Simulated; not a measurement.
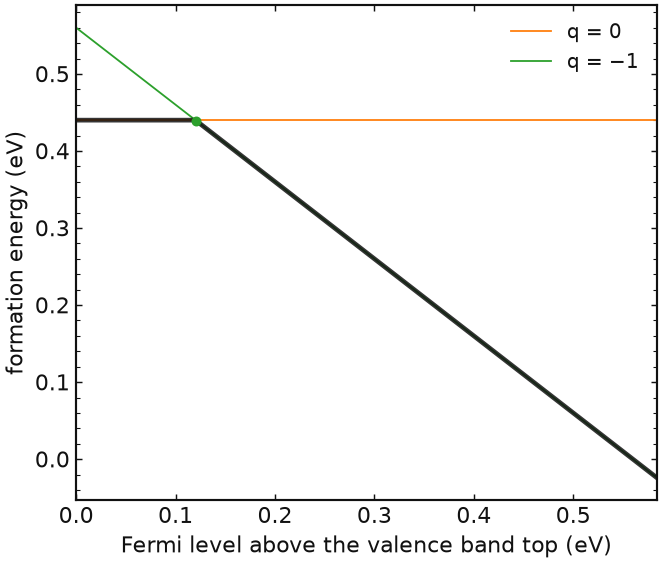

**Figure.** Formation energy of each charge state against the Fermi level for substitution (removed Cd, added Na) in CdTe. The thick line follows the lowest charge state; the axis spans the host's computed gap.

The stable charge changes at 0.12 eV (0/−1) above the valence band top. Of the charges run, the lowest is 0 at the valence band top, −1 at mid-gap and −1 at the conduction band bottom, 0.58 eV higher. With the Fermi level at mid-gap the formation energy is 0.3 eV against the elements' standard states.

Computed with an electronic-structure code: charge states of a point defect in a periodic supercell, each relaxed, energies over the elements' standard states with the Fermi level at the host's valence band top, point-charge and potential alignment terms added, no band filling term, levels over that top; plane waves with PAW datasets; energies extrapolated to zero smearing. Level: PBE, allowed.

- host atoms in supercell: 16
- wave cutoff: 420 eV
- k mesh: 3×3×3
- occupations: Gaussian
- smearing width: 0.01 eV
- k shift: (0, 0, 0) (mesh steps)
- start displacement: 0.06 Å
- defect kind: substitution
- removed element: Cd
- added element: Na
- defect place: (0, 0, 0) (fraction of the host cell vector)
- host gap: 0.584 eV
- static dielectric xx yy zz: (12.6, 12.6, 12.6)

Cell as given: a = 4.680 Å, b = 4.680 Å, c = 4.680 Å, α = 60.00°, β = 60.00°, γ = 60.00°; 2 atoms.

Keep in mind: a crossing between the sampled k points may be missed; charged cell in a neutralising background; coarse k mesh; fractional moment from partly filled bands; narrow smearing for a metal; odd k mesh can miss points on the zone edge; potential alignment in doubt; random start near the defect, other minima possible; small supercell.

Wall-clock times with 16 atoms in the input: PBE single point, 15 s; PBE relaxation (2 runs), 3.2 to 9.3 min each. They ran on 4 threads of Intel Xeon at 2.7 GHz. Launch command: `dft run input.yaml --threads 4 --pin off --max-ram 8192MiB --backend cpu --events-out ev --progress --plain --runs-dir out`. Each time covers all that its run computed. The machines were shared, so the times are rough. The program was a development build.
